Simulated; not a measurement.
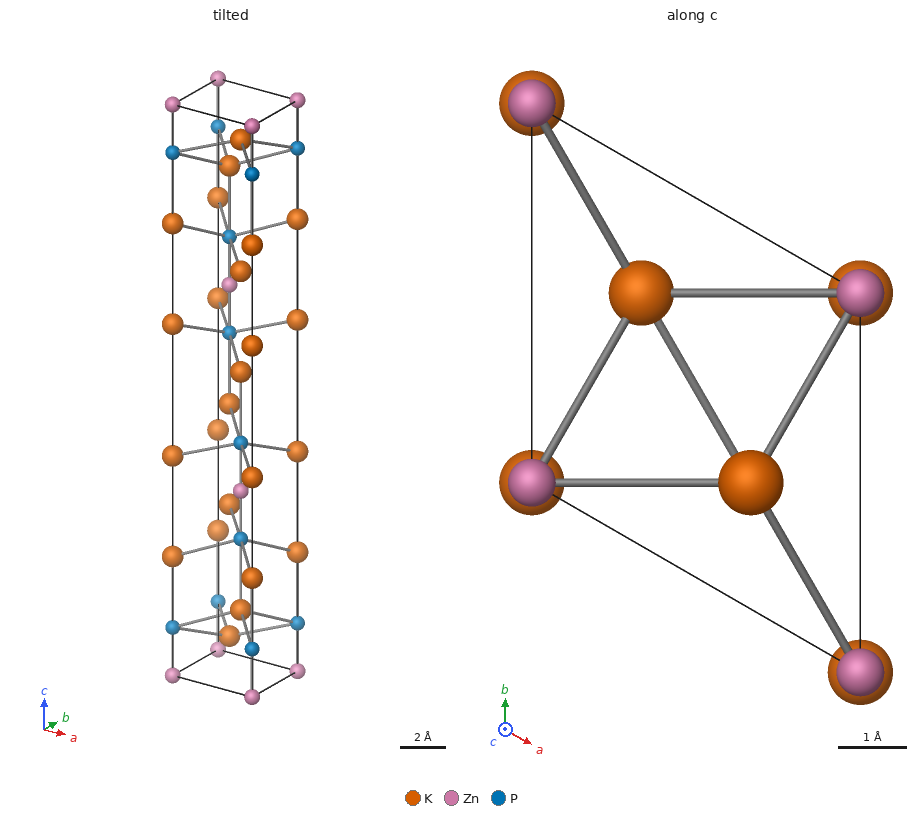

Structure drawing (ball-and-stick), viewed slightly off an axis and along the c axis. The edges of the conventional unit cell are marked.

K$_{4}$ZnP$_{2}$, space group R-3m (No. 166), a = 5.634 Å, b = 5.634 Å, c = 26.096 Å, α = 90.00°, β = 90.00°, γ = 120.00°. Origin of the cell: a structure as deposited in the Crystallography Open Database. Earlier steps of the study may have refined or changed the cell and positions. It went into a calculation with the program.

This one geometry was computed with an electronic-structure code (DFT, plane waves, PAW) at four levels of theory: PBE0, HSE06, PBE and r2SCAN. It was relaxed beforehand with r2SCAN.

How does the band gap change with the level of theory?

Answer. PBE: a gap of 1.00 eV, indirect; r2SCAN: a gap of 1.34 eV, indirect; HSE06: a gap of 1.63 eV, indirect; PBE0: a gap of 2.27 eV, indirect.

Collect the results in a table.

Answer.
| level | cutoff (eV) | k-mesh of the run's cell | gap (eV) | pressure (GPa) |
| --- | --- | --- | --- | --- |
| PBE0 | 420 | 4×4×4 | 2.27 | 0.3 |
| HSE06 | 420 | 4×4×4 | 1.63 | 0.3 |
| PBE | 420 | 6×6×6 | 1.00 | 0.6 |
| r2SCAN | 500 | 6×6×6 | 1.34 | 0.0 |

Gaps are taken on the k-mesh or band path of each run.

Time and hardware: 4 timed runs behind this (inputs of 7 atoms) took 9.3 to 85 s of wall time each, on 2 threads of AMD EPYC 7R13 (Zen 3), plus one NVIDIA H100 GPU for 2 of the runs. Among them: PBE band structure, 9.3 s on 2 threads; PBE0 single point, 85 s on one NVIDIA H100 GPU, with 2 threads. This isn't a like-for-like benchmark. The hosts were shared with other jobs. The program was a development build.
